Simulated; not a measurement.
**Geometry relaxation, with input and output: Ga16P17 (part 1 of 3)**

The run: geometry relaxation of Ga16P17 (defect cell, 33 atoms in the cell). Method and program: DFT PBE, scalar-relativistic, plane waves, PAW, spin-polarised.

The structure derives from a Materials Project entry. It belongs to a series of runs on one base structure; here: P interstitial, charge +0, atoms relaxed at the host's cell. Figures and captions count atoms from 1; the log counts them from 0 in places.

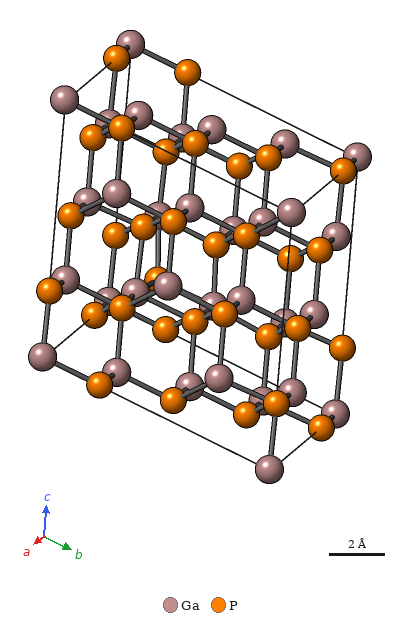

Fig. 1: The structure as given in the input (ball-and-stick view of the cell of the calculation, seen slightly off an axis). An atom can appear more than once, as a periodic image.

The input
```yaml
crystal:
  lattice:
    - [-5.5051169764, 5.5051169764, -5.5051169764]
    - [5.5051169764, -5.5051169764, -5.5051169764]
    - [-5.5051169764, -5.5051169764, 5.5051169764]
  atoms:
    - { symbol: Ga, position: [0.0, 0.25, 0.75] }
    - { symbol: Ga, position: [0.75, 0.25, 1.0] }
    - { symbol: Ga, position: [0.4984157007, 0.2360027987, 0.2503578542], spin: 0.091 }
    - { symbol: Ga, position: [0.25, 0.0, 0.75] }
    - { symbol: Ga, position: [0.2377095457, 0.2386828011, 0.4924160321], spin: 0.091 }
    - { symbol: Ga, position: [1.0062002515, 0.9975576407, 1.0050342069], spin: 0.091 }
    - { symbol: Ga, position: [0.75, 0.0, 0.25] }
    - { symbol: Ga, position: [0.5, 0.75, 0.75] }
    - { symbol: Ga, position: [0.5, 0.0, 0.5] }
    - { symbol: Ga, position: [0.25, 0.75, 1.0] }
    - { symbol: Ga, position: [0.0, 0.75, 0.25] }
    - { symbol: Ga, position: [0.75, 0.5, 0.75] }
    - { symbol: Ga, position: [0.75, 0.75, 0.5] }
    - { symbol: Ga, position: [0.5, 0.5, 1.0] }
    - { symbol: Ga, position: [0.2460863437, 0.5059062755, 0.2607673875], spin: 0.091 }
    - { symbol: Ga, position: [0.0, 0.5, 0.5] }
    - { symbol: P, position: [0.0, 0.5, 0.75] }
    - { symbol: P, position: [0.75, 0.5, 0.0] }
    - { symbol: P, position: [0.5029239374, 0.498473134, 0.2527737773], spin: 0.091 }
    - { symbol: P, position: [0.25, 0.25, 0.75] }
    - { symbol: P, position: [0.2471983124, 0.4948163259, 0.4944456459], spin: 0.091 }
    - { symbol: P, position: [-0.0041309947, 0.2466563534, 0.00212143], spin: 0.091 }
    - { symbol: P, position: [0.75, 0.25, 0.25] }
    - { symbol: P, position: [0.5, 0.0, 0.75] }
    - { symbol: P, position: [0.495190753, 0.244908499, 0.5077084617], spin: 0.091 }
    - { symbol: P, position: [0.2633795474, 0.0099364631, 0.0118116716], spin: 0.091 }
    - { symbol: P, position: [0.0065038061, 0.0034596069, 0.2640359357], spin: 0.091 }
    - { symbol: P, position: [0.75, 0.75, 0.75] }
    - { symbol: P, position: [0.75, 0.0, 0.5] }
    - { symbol: P, position: [0.5, 0.75, 0.0] }
    - { symbol: P, position: [0.25, 0.75, 0.25] }
    - { symbol: P, position: [0.0, 0.75, 0.5] }
    - { symbol: P, position: [0.2576507158, 0.2628147377, 0.2590864635], spin: 0.091 }
  host:
    lattice:
      - [0.0, 2.7525584882, 2.7525584882]
      - [2.7525584882, 0.0, 2.7525584882]
      - [2.7525584882, 2.7525584882, 0.0]
    atoms:
      - { symbol: Ga, position: [0.0, 0.0, 0.0] }
      - { symbol: P, position: [0.25, 0.25, 0.25] }
basis:
  ecutwfc: 420
  xc_grid: 2
kpoints:
  mp_grid: { grid: [2, 2, 2], shift: [0.5, 0.5, 0.5] }
hamiltonian:
  xc: pbe
scf:
  occupations: { method: gaussian, width: 0.01 }
output:
  forces: true
  stress: false
  eigenvalues: true
  populations: true
  charged_corrections:
    defect_position: [0.25, 0.25, 0.25]
    epsilon: [[12.8535, 0.0, 0.0], [0.0, 12.8535, 0.0], [0.0, 0.0, 12.8535]]
  write_density: true
  write_potential: true
  elf: true
  volumetric_format: npy
magnetization:
  spin_polarized: true
relax:
  adjacent_minimum: "off"
  f_tol: 0.025
  max_steps: 45
```

Run on 4 threads of Intel Xeon (Granite Rapids), 32 GiB of memory available, shared host.

Command:
```bash
dft run input.yaml --threads 4 --pin off --max-ram 10240MiB --backend cpu --events-out ev --progress --plain --runs-dir out
```

Output
```
Engine: dft, x86_64-unknown-linux-gnu
Pseudopotentials: kind: paw
Pseudopotential: Ga, paw, valence charge 13, recommended cutoff 420 eV (normal), Ga.paw
Pseudopotential: P, paw, valence charge 5, recommended cutoff 420 eV (normal), P.paw
Functional definition: PBE
  parameter kappa = 0.804
  parameter beta = 0.06672455060314922
  exchange = pbe_x(kappa = kappa, mu = beta*pi^2/3)
  correlation = pbe_c(beta = beta)
Crystal: 33 atoms, lattice volume = 667.359 Å³
Basis set: ecut = 420 eV, 13067 PW (Γ), exchange–correlation on 128×128×128 points (8 copies of the dense FFT grid, shifted against one another)
Bands: 181, of which v1, the nominal top of the filled ones, is band 147 counted from 1 (146 counted from 0)
Symmetry: 1 space group operations
Space group: P1 (ITA 1), of the structure as read, at distance tolerance 8.7e-5 Å
Magnetic group: BNS 1.1 (UNI 1), of the structure as read, at distance tolerance 8.7e-5 Å
k-points: 4 of 8 (time reversal used)
Non-local potential: Ga, projectors of the file, l = 0: 2, l = 1: 2, l = 2: 3, l = 3: 1
Non-local potential: P, projectors of the file, l = 0: 2, l = 1: 2, l = 2: 2
PAW form: soft (Blöchl's): semilocal exchange-correlation on the pseudo side does not see the compensation charge
PAW one-centre angular grid: Ga, 590 points (default); XC on 64 Gauss nodes
PAW one-centre angular grid: P, 110 points (default); XC on 64 Gauss nodes
Initial density: superposition of atomic densities (chi_scale 0.1, normalization cell)
Starting moments: Σ|m| = 1.001 μB on 11 of 33 sites
Initial wavefunctions: pseudopotential atomic-orbital guess
Functional: x = pbe(κ = 0.804, μ = 0.2195149727645171), c = pbe(β = 0.06672455060314922)
SCF iter   1: F=—  HF=-73385.977930 eV  |F-HF|=—  |Δ(HF+E_count)|=         —  Δρ=2.21e-2 (↑2.19e-2 ↓2.21e-2)  dr2=1.51e1  dr2_m=6.94e-2  M=0.511 μB ∫|m|=0.524 μB  β_m=0.30  ethr=3.10e-3  ⟨swp⟩=7.0  Hψ=6036  notcnv=0  defer=4
preconditioner: auto → Resta (q_TF=auto, 2.379 Å⁻¹)  ε∞=4.5  [insulator: Δε(μ)=0.022 eV  Ē_g=13.220 eV  σ=0.010 eV  W_gap=0.88  n_scr=140 (ndim 8)  ℏωp=24.6 eV  f_vac=0.000  D(μ)=15.01/eV (n_scr^D=86)  ε∞_Penn≈4.5]
spin=Collinear: Resta preconditioning applied to the charge; magnetization (m = ρ↑ − ρ↓) channel mixes plain (no charge-response kernel on spin).
SCF iter   2: F=—  HF=-73383.525152 eV  |F-HF|=—  |Δ(HF+E_count)|=    2.45e0  Δρ=1.59e-2 (↑1.59e-2 ↓1.59e-2)  dr2=6.80e0  dr2_m=4.27e-2  M=1.123 μB ∫|m|=1.126 μB  β_m=0.30  ethr=3.10e-3  ⟨swp⟩=2.0  Hψ=1724  notcnv=0  defer=221
preconditioner: auto → Kerker (q_TF=auto, 2.379 Å⁻¹)  [metal: Δε(μ)=0.002 eV  Ē_g=13.484 eV  σ=0.010 eV  W_gap=0.13  n_scr=140 (ndim 8)  ℏωp=24.6 eV  f_vac=0.000  D(μ)=52.35/eV (n_scr^D=602)]
spin=Collinear: Kerker preconditioning applied to the charge; magnetization (m = ρ↑ − ρ↓) channel mixes plain (no charge-response kernel on spin).
SCF iter   3: F=—  HF=-73382.156550 eV  |F-HF|=—  |Δ(HF+E_count)|=    1.37e0  Δρ=5.97e-3 (↑5.56e-3 ↓5.97e-3)  dr2=7.58e-1  dr2_m=3.36e-2  M=1.500 μB ∫|m|=1.505 μB  β_m=0.30  ethr=2.32e-3  ⟨swp⟩=4.6  Hψ=1868  notcnv=0  defer=222
SCF iter   4: F=—  HF=-73382.129609 eV  |F-HF|=—  |Δ(HF+E_count)|=   2.69e-2  Δρ=2.86e-3 (↑2.86e-3 ↓2.80e-3)  dr2=1.87e-1  dr2_m=1.92e-2  M=1.500 μB ∫|m|=1.507 μB  β_m=0.30  ethr=2.59e-4  ⟨swp⟩=3.0  Hψ=2709  notcnv=0  defer=225
SCF iter   5: F=—  HF=-73382.149837 eV  |F-HF|=—  |Δ(HF+E_count)|=   2.02e-2  Δρ=2.10e-3 (↑2.10e-3 ↓1.53e-3)  dr2=4.30e-2  dr2_m=1.26e-2  M=1.500 μB ∫|m|=1.509 μB  β_m=0.30  ethr=6.39e-5  ⟨swp⟩=3.2  Hψ=1658  notcnv=0  defer=225
SCF iter   6: F=—  HF=-73382.161169 eV  |F-HF|=—  |Δ(HF+E_count)|=   1.13e-2  Δρ=1.46e-3 (↑1.46e-3 ↓1.18e-3)  dr2=2.01e-2  dr2_m=7.08e-3  M=1.500 μB ∫|m|=1.512 μB  β_m=0.30  ethr=1.47e-5  ⟨swp⟩=3.5  Hψ=2598  notcnv=0  defer=222
SCF iter   7: F=—  HF=-73382.171414 eV  |F-HF|=—  |Δ(HF+E_count)|=   1.02e-2  Δρ=9.40e-4 (↑9.40e-4 ↓8.48e-4)  dr2=4.93e-3  dr2_m=4.05e-3  M=1.525 μB ∫|m|=1.540 μB  β_m=0.30  ethr=6.85e-6  ⟨swp⟩=3.8  Hψ=1922  notcnv=0  defer=219
Mixer restart at iter 7: flushing history
spin-set hold released at iteration 7 (site moments contracting): the magnetisation degrees of freedom join the quasi-Newton model from the next iteration; the mixer history was flushed
SCF iter   8: F=—  HF=-73382.175203 eV  |F-HF|=—  |Δ(HF+E_count)|=   3.79e-3  Δρ=9.88e-4 (↑9.88e-4 ↓8.58e-4)  dr2=2.86e-3  dr2_m=4.78e-3  M=1.697 μB ∫|m|=1.712 μB  β_m=0.65  ethr=1.68e-6  ⟨swp⟩=2.1  Hψ=1817  notcnv=0  defer=219
SCF iter   9: F=—  HF=-73382.187327 eV  |F-HF|=—  |Δ(HF+E_count)|=   1.21e-2  Δρ=9.90e-4 (↑9.90e-4 ↓9.29e-4)  dr2=3.09e-3  dr2_m=5.19e-3  M=2.016 μB ∫|m|=2.035 μB  β_m=0.82  ethr=9.78e-7  ⟨swp⟩=2.9  Hψ=2493  notcnv=0  defer=219
SCF iter  10: F=—  HF=-73382.202161 eV  |F-HF|=—  |Δ(HF+E_count)|=   1.48e-2  Δρ=1.64e-3 (↑1.64e-3 ↓1.42e-3)  dr2=7.22e-3  dr2_m=1.34e-2  M=2.654 μB ∫|m|=2.676 μB  β_m=0.91  ethr=9.78e-7  ⟨swp⟩=3.2  Hψ=2609  notcnv=0  defer=219  recentre
SCF iter  11: F=—  HF=-73382.198512 eV  |F-HF|=—  |Δ(HF+E_count)|=   3.65e-3  Δρ=1.46e-3 (↑1.46e-3 ↓1.32e-3)  dr2=8.58e-3  dr2_m=1.07e-2  M=2.498 μB ∫|m|=2.519 μB  β_m=0.72  ethr=9.78e-7  ⟨swp⟩=2.0  Hψ=1409  notcnv=0  defer=219
SCF iter  12: F=—  HF=-73382.216097 eV  |F-HF|=—  |Δ(HF+E_count)|=   1.76e-2  Δρ=1.88e-3 (↑1.88e-3 ↓1.55e-3)  dr2=7.97e-3  dr2_m=1.73e-2  M=2.982 μB ∫|m|=3.007 μB  β_m=0.30  ethr=9.78e-7  ⟨swp⟩=2.6  Hψ=2488  notcnv=0  defer=219
SCF iter  13: F=-73382.243383 eV  HF=-73382.236900 eV  |F-HF|=6.48e-3  |Δ(HF+E_count)|=   2.08e-2  Δρ=1.07e-3 (↑1.07e-3 ↓9.19e-4)  dr2=3.55e-3  dr2_m=5.71e-3  M=3.000 μB ∫|m|=3.034 μB  β_m=0.79  ethr=9.78e-7  ⟨swp⟩=3.1  Hψ=2726  notcnv=0  defer=219
SCF iter  14: F=-73382.244112 eV  HF=-73382.238871 eV  |F-HF|=5.24e-3  |Δ(HF+E_count)|=   1.97e-3  Δρ=1.02e-3 (↑1.02e-3 ↓8.22e-4)  dr2=2.84e-3  dr2_m=4.93e-3  M=3.000 μB ∫|m|=3.036 μB  β_m=0.69  ethr=9.78e-7  ⟨swp⟩=2.0  Hψ=1891  notcnv=0  defer=219
SCF iter  15: F=-73382.244349 eV  HF=-73382.237977 eV  |F-HF|=6.37e-3  |Δ(HF+E_count)|=   8.94e-4  Δρ=1.06e-3 (↑1.06e-3 ↓8.68e-4)  dr2=2.27e-3  dr2_m=5.51e-3  M=3.000 μB ∫|m|=3.035 μB  β_m=0.45  ethr=9.70e-7  ⟨swp⟩=2.0  Hψ=1772  notcnv=0  defer=219
SCF iter  16: F=-73382.244660 eV  HF=-73382.238229 eV  |F-HF|=6.43e-3  |Δ(HF+E_count)|=   2.52e-4  Δρ=1.03e-3 (↑1.03e-3 ↓8.55e-4)  dr2=1.76e-3  dr2_m=5.28e-3  M=3.000 μB ∫|m|=3.036 μB  β_m=0.07  ethr=7.75e-7  ⟨swp⟩=2.0  Hψ=1665  notcnv=0  defer=219
SCF iter  17: F=-73382.245962 eV  HF=-73382.242797 eV  |F-HF|=3.17e-3  |Δ(HF+E_count)|=   4.57e-3  Δρ=7.24e-4 (↑7.24e-4 ↓6.07e-4)  dr2=9.65e-4  dr2_m=2.64e-3  M=3.000 μB ∫|m|=3.041 μB  β_m=0.44  ethr=6.00e-7  ⟨swp⟩=2.1  Hψ=1796  notcnv=0  defer=219
SCF iter  18: F=-73382.246577 eV  HF=-73382.245546 eV  |F-HF|=1.03e-3  |Δ(HF+E_count)|=   2.75e-3  Δρ=4.77e-4 (↑4.77e-4 ↓3.83e-4)  dr2=7.73e-4  dr2_m=1.08e-3  M=3.000 μB ∫|m|=3.045 μB  β_m=0.42  ethr=3.29e-7  ⟨swp⟩=3.0  Hψ=2484  notcnv=0  defer=219
SCF iter  19: F=-73382.247342 eV  HF=-73382.247345 eV  |F-HF|=2.66e-6  |Δ(HF+E_count)|=   1.80e-3  Δρ=4.61e-5 (↑4.61e-5 ↓3.96e-5)  dr2=2.84e-5  dr2_m=9.38e-6  M=3.000 μB ∫|m|=3.053 μB  β_m=0.59  ethr=2.64e-7  ⟨swp⟩=3.0  Hψ=2776  notcnv=0  defer=219
SCF iter  20: F=-73382.247355 eV  HF=-73382.247355 eV  |F-HF|=6.73e-7  |Δ(HF+E_count)|=   1.05e-5  Δρ=1.34e-5 (↑1.23e-5 ↓1.34e-5)  dr2=7.07e-6  dr2_m=4.31e-7  M=3.000 μB ∫|m|=3.053 μB  β_m=0.79  ethr=5.33e-9  ⟨swp⟩=21.0  Hψ=15859  notcnv=0
SCF iter  21: F=-73382.247357 eV  HF=-73382.247357 eV  |F-HF|=2.01e-7  |Δ(HF+E_count)|=   2.08e-6  Δρ=4.72e-6 (↑4.72e-6 ↓4.18e-6)  dr2=8.18e-7  dr2_m=2.64e-8  M=3.000 μB ∫|m|=3.053 μB  ethr=2.41e-9  ⟨swp⟩=11.5  Hψ=11183  notcnv=0
at 5 of the mixer's solves, the last at iteration 16, it left a direction of its history that read negative out of its fit and stepped the other way along it
SCF 1 converged in 21 iterations: F = -73382.247357 eV  dr2 = 8.18e-7
  greatest PAW one-centre occupation: 0.995 electrons in one spin orbital (limit 2), on the Ga atom at site 4 (counted from 0), in its partial waves of l = 2
relax step   1: F+E_penalty+E_count = -73382.24735729 eV  Δ(F+E_penalty+E_count) = +0.000e0 eV  max|allowed force component| = 1.814e0 eV/Å  Δτ_max = 0.0000 Å  (21 SCF iters, dr2 threshold 1.56e-5 eV, accepted)
Initial density: handed on by an earlier stage of this run
Starting moments: Σ|m| = 1.001 μB on 11 of 33 sites; this step starts from the density that it was given
Initial wavefunctions: those handed on with the density
iter 1 solved again at ethr=5.04e-5 eV; its pass at ethr=3.10e-3 eV (dr2=1.48e-1 eV) is discarded
SCF iter   1: F=—  HF=-73383.038254 eV  |F-HF|=—  |Δ(HF+E_count)|=         —  Δρ=3.08e-3 (↑2.52e-3 ↓3.08e-3)  dr2=1.45e-1  dr2_m=3.50e-3  M=3.000 μB ∫|m|=3.054 μB  β_m=0.30  ethr=5.04e-5  ⟨swp⟩=2.1  Hψ=5130  notcnv=0  defer=224
preconditioner: auto → Resta (q_TF=auto, 2.379 Å⁻¹)  ε∞=4.2  [insulator: Δε(μ)=0.135 eV  Ē_g=13.735 eV  σ=0.010 eV  W_gap=1.00  n_scr=140 (ndim 8)  ℏωp=24.6 eV  f_vac=0.009  D(μ)=0.00/eV (n_scr^D=0)  ε∞_Penn≈4.2]
spin=Collinear: Resta preconditioning applied to the charge; magnetization (m = ρ↑ − ρ↓) channel mixes plain (no charge-response kernel on spin).
SCF iter   2: F=—  HF=-73383.026602 eV  |F-HF|=—  |Δ(HF+E_count)|=   1.17e-2  Δρ=2.18e-3 (↑1.80e-3 ↓2.18e-3)  dr2=6.09e-2  dr2_m=1.80e-3  M=3.000 μB ∫|m|=3.054 μB  β_m=0.60  ethr=4.94e-5  ⟨swp⟩=2.0  Hψ=1292  notcnv=0  defer=224
SCF iter   3: F=—  HF=-73383.022316 eV  |F-HF|=—  |Δ(HF+E_count)|=   4.29e-3  Δρ=3.73e-4 (↑3.41e-4 ↓3.73e-4)  dr2=2.21e-3  dr2_m=5.72e-5  M=3.000 μB ∫|m|=3.054 μB  β_m=0.67  ethr=2.08e-5  ⟨swp⟩=3.1  Hψ=1759  notcnv=0  defer=224
SCF iter   4: F=—  HF=-73383.022631 eV  |F-HF|=—  |Δ(HF+E_count)|=   3.15e-4  Δρ=8.43e-5 (↑7.94e-5 ↓8.43e-5)  dr2=1.80e-4  dr2_m=3.48e-6  M=3.000 μB ∫|m|=3.054 μB  β_m=0.74  ethr=7.54e-7  ⟨swp⟩=2.5  Hψ=2519  notcnv=0  defer=224
SCF iter   5: F=-73383.022646 eV  HF=-73383.022684 eV  |F-HF|=3.82e-5  |Δ(HF+E_count)|=   5.28e-5  Δρ=4.06e-5 (↑3.80e-5 ↓4.06e-5)  dr2=3.34e-5  dr2_m=3.44e-7  M=3.000 μB ∫|m|=3.054 μB  ethr=3.41e-8  ⟨swp⟩=19.5  Hψ=13862  notcnv=0
SCF 2 converged in 5 iterations: F = -73383.022646 eV  dr2 = 3.34e-5
  greatest PAW one-centre occupation: 0.995 electrons in one spin orbital (limit 2), on the Ga atom at site 14 (counted from 0), in its partial waves of l = 2
relax step   2: F+E_penalty+E_count = -73383.02264598 eV  Δ(F+E_penalty+E_count) = -7.753e-1 eV  max|allowed force component| = 7.482e-1 eV/Å  Δτ_max = 0.1184 Å  (5 SCF iters, dr2 threshold 1.00e-4 eV, accepted)
SCF iter   1: F=—  HF=-73383.184489 eV  |F-HF|=—  |Δ(HF+E_count)|=         —  Δρ=2.94e-3 (↑2.07e-3 ↓2.94e-3)  dr2=7.79e-2  dr2_m=7.90e-3  M=3.000 μB ∫|m|=3.056 μB  β_m=0.30  ethr=3.07e-4  ⟨swp⟩=6.6  Hψ=3826  notcnv=0  defer=207
preconditioner: auto → Resta (q_TF=auto, 2.379 Å⁻¹)  ε∞=4.2  [insulator: Δε(μ)=0.202 eV  Ē_g=13.732 eV  σ=0.010 eV  W_gap=1.00  n_scr=140 (ndim 8)  ℏωp=24.6 eV  f_vac=0.008  D(μ)=0.00/eV (n_scr^D=0)  ε∞_Penn≈4.2]
spin=Collinear: Resta preconditioning applied to the charge; magnetization (m = ρ↑ − ρ↓) channel mixes plain (no charge-response kernel on spin).
SCF iter   2: F=—  HF=-73383.182173 eV  |F-HF|=—  |Δ(HF+E_count)|=   2.32e-3  Δρ=2.05e-3 (↑1.49e-3 ↓2.05e-3)  dr2=3.08e-2  dr2_m=4.31e-3  M=3.000 μB ∫|m|=3.056 μB  β_m=0.59  ethr=2.66e-5  ⟨swp⟩=2.6  Hψ=2029  notcnv=0  defer=227
SCF iter   3: F=—  HF=-73383.188285 eV  |F-HF|=—  |Δ(HF+E_count)|=   6.11e-3  Δρ=3.83e-4 (↑3.36e-4 ↓3.83e-4)  dr2=1.82e-3  dr2_m=2.54e-4  M=3.000 μB ∫|m|=3.056 μB  β_m=0.65  ethr=1.05e-5  ⟨swp⟩=3.4  Hψ=2500  notcnv=0  defer=227
SCF iter   4: F=—  HF=-73383.188996 eV  |F-HF|=—  |Δ(HF+E_count)|=   7.11e-4  Δρ=1.02e-4 (↑8.86e-5 ↓1.02e-4)  dr2=1.29e-4  dr2_m=2.34e-5  M=3.000 μB ∫|m|=3.056 μB  β_m=0.78  ethr=6.22e-7  ⟨swp⟩=2.9  Hψ=1878  notcnv=0  defer=227
iter 5 did not close the SCF: its close was put off for a magnetic moment that had not settled (scf_convergence_deferred on its scf_iter line)
SCF iter   5: F=-73383.189052 eV  HF=-73383.189086 eV  |F-HF|=3.37e-5  |Δ(HF+E_count)|=   9.04e-5  Δρ=3.44e-5 (↑3.26e-5 ↓3.44e-5)  dr2=2.14e-5  dr2_m=1.28e-6  M=3.000 μB ∫|m|=3.056 μB  β_m=0.68  ethr=1.19e-8  ⟨swp⟩=19.0  Hψ=13914  notcnv=0
iter 6 did not close the SCF: its close was put off for a magnetic moment that had not settled (scf_convergence_deferred on its scf_iter line)
SCF iter   6: F=-73383.189080 eV  HF=-73383.189078 eV  |F-HF|=1.82e-6  |Δ(HF+E_count)|=   7.72e-6  Δρ=1.25e-5 (↑1.22e-5 ↓1.25e-5)  dr2=2.64e-6  dr2_m=2.97e-7  M=3.000 μB ∫|m|=3.056 μB  β_m=0.75  ethr=7.31e-9  ⟨swp⟩=11.0  Hψ=11317  notcnv=0
SCF iter   7: F=-73383.189081 eV  HF=-73383.189081 eV  |F-HF|=2.95e-7  |Δ(HF+E_count)|=   2.74e-6  Δρ=4.11e-6 (↑4.11e-6 ↓4.02e-6)  dr2=5.40e-7  dr2_m=1.85e-8  M=3.000 μB ∫|m|=3.056 μB  ethr=9.01e-10  ⟨swp⟩=9.0  Hψ=10226  notcnv=0
SCF 3 converged in 7 iterations: F = -73383.189081 eV  dr2 = 5.40e-7
relax step   3: F+E_penalty+E_count = -73383.18908134 eV  Δ(F+E_penalty+E_count) = -1.664e-1 eV  max|allowed force component| = 1.766e-2 eV/Å  Δτ_max = 0.1064 Å  (7 SCF iters, dr2 threshold 3.50e-5 eV, accepted)
iter 1 solved again at ethr=1.84e-10 eV; its pass at ethr=3.10e-3 eV (dr2=5.40e-7 eV) is discarded
SCF iter   1: F=—  HF=-73383.189081 eV  |F-HF|=—  |Δ(HF+E_count)|=         —  Δρ=4.11e-6 (↑4.11e-6 ↓4.03e-6)  dr2=5.40e-7  dr2_m=1.85e-8  M=3.000 μB ∫|m|=3.056 μB  β_m=0.30  ethr=1.84e-10  ⟨swp⟩=1.0  Hψ=3408  notcnv=0
preconditioner: auto → Resta (q_TF=auto, 2.379 Å⁻¹)  ε∞=4.2  [insulator: Δε(μ)=0.217 eV  Ē_g=13.728 eV  σ=0.010 eV  W_gap=1.00  n_scr=140 (ndim 8)  ℏωp=24.6 eV  f_vac=0.009  D(μ)=0.00/eV (n_scr^D=0)  ε∞_Penn≈4.2]
spin=Collinear: Resta preconditioning applied to the charge; magnetization (m = ρ↑ − ρ↓) channel mixes plain (no charge-response kernel on spin).
SCF iter   2: F=—  HF=-73383.189081 eV  |F-HF|=—  |Δ(HF+E_count)|=   1.44e-7  Δρ=3.15e-6 (↑3.15e-6 ↓3.05e-6)  dr2=2.96e-7  dr2_m=1.12e-8  M=3.000 μB ∫|m|=3.056 μB  β_m=0.62  ethr=1.84e-10  ⟨swp⟩=1.5  Hψ=1232  notcnv=0
iter 3 did not close the SCF: its close was put off for a magnetic moment that had not settled (scf_convergence_deferred on its scf_iter line)
SCF iter   3: F=-73383.189082 eV  HF=-73383.189082 eV  |F-HF|=4.16e-8  |Δ(HF+E_count)|=   3.22e-7  Δρ=1.17e-6 (↑1.16e-6 ↓1.17e-6)  dr2=4.82e-8  dr2_m=1.06e-9  M=3.000 μB ∫|m|=3.056 μB  β_m=0.66  ethr=3.41e-11  ⟨swp⟩=7.2  Hψ=8406  notcnv=0
SCF iter   4: F=-73383.189082 eV  HF=-73383.189082 eV  |F-HF|=4.95e-10  |Δ(HF+E_count)|=   5.91e-8  Δρ=3.51e-7 (↑3.51e-7 ↓3.48e-7)  dr2=4.55e-9  dr2_m=1.62e-11  M=3.000 μB ∫|m|=3.056 μB  ethr=1.64e-11  ⟨swp⟩=6.6  Hψ=8192  notcnv=0
SCF 4 converged in 4 iterations: F = -73383.189082 eV  dr2 = 4.55e-9
relax step   4: F+E_penalty+E_count = -73383.18908157 eV  Δ(F+E_penalty+E_count) = -2.305e-7 eV  max|allowed force component| = 1.769e-2 eV/Å  Δτ_max = 0.0000 Å  (4 SCF iters, accepted)
```

Timing: the PBE relaxation behind this (33 atoms in its input) took 1.9 min of wall time on 4 threads of Intel Xeon 6975P-C (Granite Rapids). The machine was shared, and the program was a development build.
